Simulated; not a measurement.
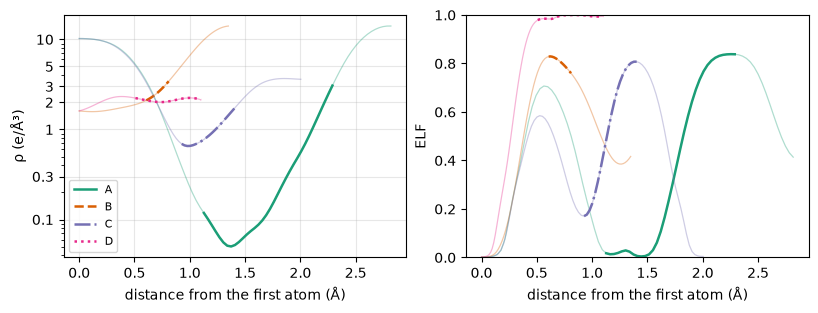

Figure. Ti$_{12}$HCN$_{12}$F$_{3}$ (slab). Valence pseudo-density and electron localisation function along straight lines between neighbouring atoms. Thin, pale parts lie inside the atomic spheres.

Relaxed with some atoms or directions held in place (force components of up to 1.8 eV/Å remain); computed without spin polarisation.

All numbers below come from DFT PBE+D3(BJ), scalar-relativistic, plane waves, PAW.

In a PAW calculation such maps are meaningful between the atoms, not at the nuclei.

Input

```
crystal:
  lattice:
    - [5.9476498272, 0.0, 0.0]
    - [0.0, 5.9476498272, 0.0]
    - [0.0, 0.0, 23.7755235249]
  atoms:
    - { symbol: Ti, position: [0.25, 0.25, 0.3364804982] }
    - { symbol: Ti, position: [0.25, 0.75, 0.3364804982] }
    - { symbol: Ti, position: [0.75, 0.25, 0.3364804982] }
    - { symbol: Ti, position: [0.75, 0.75, 0.3364804982] }
    - { symbol: "N", position: [0.5, 0.5, 0.3364804982] }
    - { symbol: "N", position: [0.5, 0.0, 0.3364804982] }
    - { symbol: "N", position: [0.0, 0.5, 0.3364804982] }
    - { symbol: "N", position: [0.0, 0.0, 0.3364804982] }
    - { symbol: Ti, position: [0.5, 0.5, 0.4231935464] }
    - { symbol: Ti, position: [0.5, 0.0, 0.4231935464] }
    - { symbol: Ti, position: [0.0, 0.5, 0.4231935464] }
    - { symbol: Ti, position: [0.0, 0.0, 0.4231935464] }
    - { symbol: "N", position: [0.75, 0.75, 0.4221454709] }
    - { symbol: "N", position: [0.75, 0.25, 0.4221454709] }
    - { symbol: "N", position: [0.25, 0.75, 0.4221454709] }
    - { symbol: "N", position: [0.25, 0.25, 0.4221454709] }
    - { symbol: Ti, position: [0.75, 0.75, 0.5065730176] }
    - { symbol: Ti, position: [0.75, 0.25, 0.5065730176] }
    - { symbol: Ti, position: [0.25, 0.75, 0.5065730176] }
    - { symbol: Ti, position: [0.25, 0.25, 0.5065730176] }
    - { symbol: "N", position: [0.0, 0.0, 0.5146070194] }
    - { symbol: "N", position: [0.0, 0.5, 0.5146070194] }
    - { symbol: "N", position: [0.5, 0.0, 0.5146070194] }
    - { symbol: "N", position: [0.5, 0.5, 0.5146070194] }
    - { symbol: F, position: [-0.3655124587, 0.6486016587, 0.62985159] }
    - { symbol: C, position: [-0.1534817654, 0.593784867, 0.6492202487] }
    - { symbol: F, position: [0.0, 0.75, 0.62985159] }
    - { symbol: F, position: [-0.0949328374, 0.3827529423, 0.62985159] }
    - { symbol: H, position: [-0.1534817654, 0.593784867, 0.6958816818] }
basis:
  ecutwfc: 420
kpoints:
  mp_grid: { grid: [3, 3, 1] }
hamiltonian:
  xc: pbe
  dispersion: d3bj
scf:
  occupations: { method: gaussian, width: 0.1 }
output:
  forces: true
  eigenvalues: true
  write_density: true
  write_potential: true
  elf: true
  volumetric_format: npy
relax:
  adjacent_minimum: "off"
  f_tol: 0.04
  max_steps: 100
  constraints: [{ sites: [0, 1, 2, 3, 4, 5, 6, 7] }]
efield:
  axis: 3
  dipole_correction: true
  ramp_width: 0.04
```

Command:

```sh
dft run input.yaml --threads 8 --pin off --max-ram 20480MiB --backend cpu --events-out ev --progress --plain --runs-dir out
```

The fields are those of the run's last geometry, not of the input's.

Question: Which curve belongs to which contact (C–F, C–H, Ti–F and Ti–N)? The first atom named is at distance zero.

Answer: Curve A: Ti–F (2.82 Å): ρ is about 0.05 e/Å³ halfway; the ELF is about 0 at the midpoint; no shared electron pair shows on this line. Curve B: C–F (1.35 Å): ρ at the midpoint is about 2.4 e/Å³; the ELF peaks at about 0.85 between the atoms: a shared but strongly polarised pair. Curve C: Ti–N (2.00 Å): ρ is about 0.66 e/Å³ halfway; the ELF peaks at about 0.80 in the valence shell of N, 0.6 Å from its nucleus, and is about 0.20 at the midpoint; no shared electron pair shows on this line. Curve D: C–H (1.10 Å): ρ at the midpoint is about 2.2 e/Å³; the ELF is about 1 at the midpoint; an ordinary covalent bond to hydrogen.

Run time: the PBE+D3(BJ) relaxation behind this (29 atoms in its input) took 75 s of wall time on 8 threads of AMD EPYC 9R45 (Zen 5), with a peak memory of 2.8 GiB. The host was shared, so the time is rough. The program was a development build.
